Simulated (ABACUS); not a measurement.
## CoO: geometry relaxation (part 1 of 4)

The run: geometry relaxation of CoO (Fm-3m, 2 atoms in the cell). Method and program: Kohn-Sham DFT of a periodic cell, HLE16, PseudoDojo NC SR 0.4.1 PBE standard, spin-polarised (ABACUS 3.10.1).

The structure derives from an entry of the Crystallography Open Database.

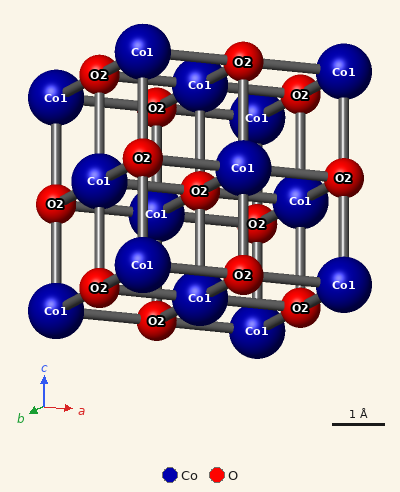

The structure as given in the input (ball-and-stick view of the cell 4 times as large as that of the calculation, set on its symmetry axes, seen at an oblique angle; atoms are numbered from 1 in the order of the input). Near neighbours in the crystal (not all of them lie inside the picture): Co has 6 O at 2.13 Å; O has 6 Co at 2.13 Å.

Input:
```
INPUT_PARAMETERS
suffix              CoO
calculation         cell-relax
basis_type          pw
pseudo_dir          ./
latname             fcc
symmetry            1
dft_functional      GGA_XC_HLE16
ecutwfc             97
pseudo_rcut         10
nspin               2
nbands              17
ks_solver           dav
smearing_method     fd
smearing_sigma      0.00367493
scf_thr             1e-08
scf_nmax            100
mixing_type         broyden
mixing_beta         0.4
cal_force           1
cal_stress          1
relax_nmax          60
force_thr_ev        0.02
relax_method        cg
out_stru            1
stress_thr          0.5
kpar                4
```

File STRU:
```
ATOMIC_SPECIES
Co 58.9332 Co.upf
O 15.9990 O.upf

LATTICE_CONSTANT
8.0559024693

ATOMIC_POSITIONS
Direct

Co
0.0
1
0.0000000000 0.0000000000 0.0000000000 1 1 1 mag 2

O
0.0
1
0.5000000000 0.5000000000 0.5000000000 1 1 1 mag 0
```

File KPT:
```
K_POINTS
0
Gamma
9 9 9 0 0 0
```

Machine: 4 threads of Intel Xeon @ 2.50GHz (Skylake/Cascade Lake), 16 GiB of memory available, shared host.

Launch command:
```bash
OMP_NUM_THREADS=1 mpirun -np 4 abacus > log
```

What the program printed:
```
ABACUS v3.10.1

               Atomic-orbital Based Ab-initio Computation at UStc

 ------------------------------------------------------------------------------------

 READING GENERAL INFORMATION
                           global_out_dir = OUT.CoO/
                           global_in_card = INPUT
                               pseudo_dir = ./
                              orbital_dir =
                                    DSIZE = 4
                                    GSIZE = 1

 READING UNITCELL INFORMATION
                                    ntype = 2
                  lattice constant (Bohr) = 8.0559
              lattice constant (Angstrom) = 4.263

 READING ATOM TYPE 1
                               atom label = Co
                      L=0, number of zeta = 1
                      L=1, number of zeta = 1
                      L=2, number of zeta = 1
             number of atom for this type = 1
               magnetization of element 1 = 2

 READING ATOM TYPE 2
                               atom label = O
                      L=0, number of zeta = 1
                      L=1, number of zeta = 1
                      L=2, number of zeta = 1
             number of atom for this type = 1
               magnetization of element 2 = 0

                        TOTAL ATOM NUMBER = 2
DIRECT COORDINATES
    atom                   x                   y                   z     mag                  vx                  vy                  vz
taud_Co1            0.0000000000        0.0000000000        0.0000000000  2.0000        0.0000000000        0.0000000000        0.0000000000
taud_O1            0.5000000000        0.5000000000        0.5000000000  0.0000        0.0000000000        0.0000000000        0.0000000000

                          Volume (Bohr^3) = 130.702
                             Volume (A^3) = 19.368

 Lattice vectors: (Cartesian coordinate: in unit of a_0)
                 -0.5                  +0                +0.5
                   +0                +0.5                +0.5
                 -0.5                +0.5                  +0
 Reciprocal vectors: (Cartesian coordinate: in unit of 2 pi/a_0)
                   -1                  -1                  +1
                   +1                  +1                  +1
                   -1                  +1                  -1
 The esolver type has been set to : ksdft_pw

                PAO radial cut off (Bohr) = 10

 Read in pseudopotential file is Co.upf
                     pseudopotential type = NC
          exchange-correlation functional = PBE
                 nonlocal core correction = 1
                        valence electrons = 17
                                     lmax = 2
                           number of zeta = 4
                     number of projectors = 6
                           L of projector = 0
                           L of projector = 0
                           L of projector = 1
                           L of projector = 1
                           L of projector = 2
                           L of projector = 2
 XC functional updated to : GGA_XC_HLE16
          exchange-correlation functional = GGA_XC_HLE16
                PAO radial cut off (Bohr) = 10

 Read in pseudopotential file is O.upf
                     pseudopotential type = NC
          exchange-correlation functional = PBE
                 nonlocal core correction = 1
                        valence electrons = 6
                                     lmax = 2
                           number of zeta = 2
                     number of projectors = 5
                           L of projector = 0
                           L of projector = 0
                           L of projector = 1
                           L of projector = 1
                           L of projector = 2
 XC functional updated to : GGA_XC_HLE16
          exchange-correlation functional = GGA_XC_HLE16
     initial pseudo atomic orbital number = 14
 The readin total magnetization is 2

 SETUP THE ELECTRONS NUMBER
            electron number of element Co = 17
      total electron number of element Co = 17
             electron number of element O = 6
       total electron number of element O = 6
            AUTOSET number of electrons:  = 23
                           occupied bands = 12
                                   NBANDS = 17
                                   NLOCAL = 18

%%%%%%%%%%%%%%%%%%%%%%%%%%%%%%%%%%%%%%%%%%%%%%%%%%%%%%%%%%%%%%%%%%%%%%%%%%%%%%%%%%%%%%%%%%%%%%%%%%%%%%%%%%
 Warning: the number of valence electrons in pseudopotential > 9 for Co: [Ar] 3d7 4s2
 Pseudopotentials with additional electrons can yield (more) accurate outcomes, but may be less efficient.
 If you're confident that your chosen pseudopotential is appropriate, you can safely ignore this warning.
%%%%%%%%%%%%%%%%%%%%%%%%%%%%%%%%%%%%%%%%%%%%%%%%%%%%%%%%%%%%%%%%%%%%%%%%%%%%%%%%%%%%%%%%%%%%%%%%%%%%%%%%%%

 SETUP THE PLANE WAVE BASIS
 energy cutoff for charge/potential (unit:Ry) = 388
            fft grid for charge/potential = [ 36, 36, 36 ]
                        fft grid division = [ 1, 1, 1 ]
        big fft grid for charge/potential = [ 36, 36, 36 ]
                                     nbxx = 46656
                                     nrxx = 46656

 SETUP PLANE WAVES FOR CHARGE/POTENTIAL
                    number of plane waves = 16865
                         number of sticks = 859

 PARALLEL PW FOR CHARGE/POTENTIAL
     PROC   COLUMNS(POT)             PW
        1            859          16865
 --------------- sum -------------------
        1            859          16865
                            number of |g| = 214
                                  max |g| = 635
                                  min |g| = 0

----------- Double Check Mixing Parameters Begin ------------
mixing_type: broyden
mixing_beta: 0.4
mixing_gg0: 1
mixing_gg0_min: 0.1
mixing_beta_mag: 1.6
mixing_gg0_mag: 0
mixing_ndim: 8
----------- Double Check Mixing Parameters End ------------

 LATTICE VECTORS: (CARTESIAN COORDINATE: IN UNIT OF A0)
                 -0.5                  +0                +0.5
                   +0                +0.5                +0.5
                 -0.5                +0.5                  +0
                       right hand lattice = 1
                                   NORM_A = 0.707107
                                   NORM_B = 0.707107
                                   NORM_C = 0.707107
                           ALPHA (DEGREE) = 60
                           BETA  (DEGREE) = 60
                           GAMMA (DEGREE) = 60

 The lattice vectors have been changed (STRU_SIMPLE.cif)

(for optimal symmetric configuration:)
                             BRAVAIS TYPE = 3
                     BRAVAIS LATTICE NAME = 03. Cubic F (face-centered)
                                    ibrav = 3
                                    IBRAV = 3
                                  BRAVAIS = FACE CENTERED CUBIC
                       LATTICE CONSTANT A = 1
Original cell was already a primitive cell.
                        ROTATION MATRICES = 48
              PURE POINT GROUP OPERATIONS = 48
                   SPACE GROUP OPERATIONS = 48
                              POINT GROUP = O_h
               POINT GROUP IN SPACE GROUP = O_h

 SETUP K-POINTS
                                    nspin = 2
                   Input type of k points = Monkhorst-Pack(Gamma)
                                   nkstot = 729
                       right hand lattice = 1
(for reciprocal lattice: )
                             BRAVAIS TYPE = 2
                     BRAVAIS LATTICE NAME = 02. Cubic I (body-centered)
                                    ibrav = 2
                       right hand lattice = 1
(for k-lattice: )
                             BRAVAIS TYPE = 2
                     BRAVAIS LATTICE NAME = 02. Cubic I (body-centered)
                                    ibrav = 2
                       right hand lattice = 1
                        ROTATION MATRICES = 48
                               nkstot_ibz = 35
K-POINTS REDUCTION ACCORDING TO SYMMETRY
     IBZ    DIRECT_X    DIRECT_Y    DIRECT_Z  WEIGHT  ibz2bz
       1  0.00000000  0.00000000  0.00000000  0.0014       0
       2  0.11111111  0.11111111  0.11111111  0.0110       1
       3  0.22222222  0.22222222  0.22222222  0.0110       2
       4  0.33333333  0.33333333  0.33333333  0.0110       3
       5  0.44444444  0.44444444  0.44444444  0.0110       4
       6  0.11111111  0.11111111  0.00000000  0.0082      10
       7  0.22222222  0.22222222  0.11111111  0.0329      11
       8  0.33333333  0.33333333  0.22222222  0.0329      12
       9  0.44444444  0.44444444  0.33333333  0.0329      13
      10 -0.44444444  0.44444444  0.44444444  0.0329      14
      11  0.44444444  0.33333333  0.33333333  0.0329      15
      12  0.22222222  0.22222222  0.33333333  0.0329      16
      13  0.22222222  0.11111111  0.11111111  0.0165      17
      14  0.22222222  0.22222222  0.00000000  0.0082      20
      15  0.33333333  0.11111111  0.33333333  0.0329      21
      16  0.44444444  0.44444444  0.22222222  0.0329      22
      17 -0.33333333  0.44444444  0.44444444  0.0329      23
      18 -0.44444444  0.33333333  0.33333333  0.0329      24
      19  0.44444444  0.22222222  0.22222222  0.0165      25
      20  0.33333333  0.33333333  0.00000000  0.0082      30
      21  0.44444444  0.44444444  0.11111111  0.0329      31
      22 -0.22222222  0.44444444  0.44444444  0.0329      32
      23 -0.33333333  0.33333333  0.33333333  0.0165      33
      24  0.44444444  0.44444444  0.00000000  0.0082      40
      25 -0.11111111  0.44444444  0.44444444  0.0165      41
      26  0.33333333  0.11111111  0.22222222  0.0329     102
      27  0.44444444  0.33333333  0.22222222  0.0658     103
      28 -0.44444444  0.44444444  0.33333333  0.0658     104
      29  0.44444444  0.33333333  0.11111111  0.0329     112
      30 -0.44444444  0.44444444  0.22222222  0.0658     113
[... 5 further k points ...]

                               nkstot now = 35
[... K-POINTS DIRECT COORDINATES: 35 rows ...]

           k-point number in this process = 9
       minimum distributed K point number = 8
[... stars of the k points ...]
                             nks(nspin=2) = 18
                          nkstot(nspin=2) = 70

[... K-POINTS CARTESIAN COORDINATES: 18 rows ...]

[... K-POINTS DIRECT COORDINATES: 18 rows ...]

 SETUP PLANE WAVES FOR WAVE FUNCTIONS
     energy cutoff for wavefunc (unit:Ry) = 97
              fft grid for wave functions = [ 36, 36, 36 ]
                    number of plane waves = 2565
                         number of sticks = 253

 PARALLEL PW FOR WAVE FUNCTIONS
     PROC   COLUMNS(POT)             PW
        1            253           2565
 --------------- sum -------------------
        1            253           2565

 SETUP NONLOCAL PSEUDOPOTENTIALS IN PLANE WAVE BASIS
 Co non-local projectors:
 projector 1 L=0
 projector 2 L=0
 projector 3 L=1
 projector 4 L=1
 projector 5 L=2
 projector 6 L=2
 O non-local projectors:
 projector 1 L=0
 projector 2 L=0
 projector 3 L=1
 projector 4 L=1
 projector 5 L=2
      TOTAL NUMBER OF NONLOCAL PROJECTORS = 31

 Init Non-Local PseudoPotential table :
 Init Non-Local-Pseudopotential done.

                                     npwx = 2102

 Make real space PAO into reciprocal space.
       max mesh points in Pseudopotential = 1001
     dq(describe PAO in reciprocal space) = 0.01
                                    max q = 1977

 number of pseudo atomic orbitals for Co is 4
WARNING: norm of atomic wavefunction # 4 of atomic type Co is 0.999928, renormalized

 number of pseudo atomic orbitals for O is 2

 -------------------------------------------
 STEP OF RELAXATION : 1
 -------------------------------------------
                                 init_chg = atomic

 PW ALGORITHM --------------- ION=   1  ELEC=   1--------------------------------
          total magnetism (Bohr mag/cell) = 2.087
       absolute magnetism (Bohr mag/cell) = 2.08701
                        nelec for spin up = 12.5435
                      nelec for spin down = 10.4565

 Density error is 1.28980572132
                          Error Threshold = 0.01
----------------------------------------------------------
     Energy           Rydberg                 eV
----------------------------------------------------------
 E_KohnSham     -355.4352607080      -4835.9448157447
 E_Harris       -339.0567799531      -4613.1041528937
 E_Fermi        0.3907805111         5.3168416184
----------------------------------------------------------

 PW ALGORITHM --------------- ION=   1  ELEC=   2--------------------------------
          total magnetism (Bohr mag/cell) = 2.99999999995
       absolute magnetism (Bohr mag/cell) = 3.08915738606
                        nelec for spin up = 13
                      nelec for spin down = 10

 Density error is 0.550752183485
                          Error Threshold = 0.00560785096227
----------------------------------------------------------
     Energy           Rydberg                 eV
----------------------------------------------------------
 E_KohnSham     -355.6868595498      -4839.3679936033
 E_Harris       -359.1400376566      -4886.3508920647
 E_Fermi        0.7794324790         10.6047229203
----------------------------------------------------------

 PW ALGORITHM --------------- ION=   1  ELEC=   3--------------------------------
          total magnetism (Bohr mag/cell) = 2.99999999992
       absolute magnetism (Bohr mag/cell) = 3.08907863257
                        nelec for spin up = 13
                      nelec for spin down = 10

 Density error is 0.0370573113246
                          Error Threshold = 0.0023945747108
----------------------------------------------------------
     Energy           Rydberg                 eV
----------------------------------------------------------
 E_KohnSham     -355.7296892923      -4839.9507221446
 E_Harris       -355.8134188231      -4841.0899208544
 E_Fermi        0.7542813827         10.2625247006
----------------------------------------------------------

 PW ALGORITHM --------------- ION=   1  ELEC=   4--------------------------------
          total magnetism (Bohr mag/cell) = 2.9999993473
       absolute magnetism (Bohr mag/cell) = 3.08835109783
                        nelec for spin up = 12.9999996736
                      nelec for spin down = 10.0000003264

 Density error is 0.0290732193569
                          Error Threshold = 0.000161118744889
----------------------------------------------------------
     Energy           Rydberg                 eV
----------------------------------------------------------
 E_KohnSham     -355.7380039361      -4840.0638486767
 E_Harris       -354.0133686260      -4816.5989814877
 E_Fermi        0.7224149411         9.8289595189
----------------------------------------------------------

 PW ALGORITHM --------------- ION=   1  ELEC=   5--------------------------------
          total magnetism (Bohr mag/cell) = 2.99999999991
       absolute magnetism (Bohr mag/cell) = 3.12842611256
                        nelec for spin up = 13
                      nelec for spin down = 10

 Density error is 0.00203148982259
                          Error Threshold = 0.000126405301552
```
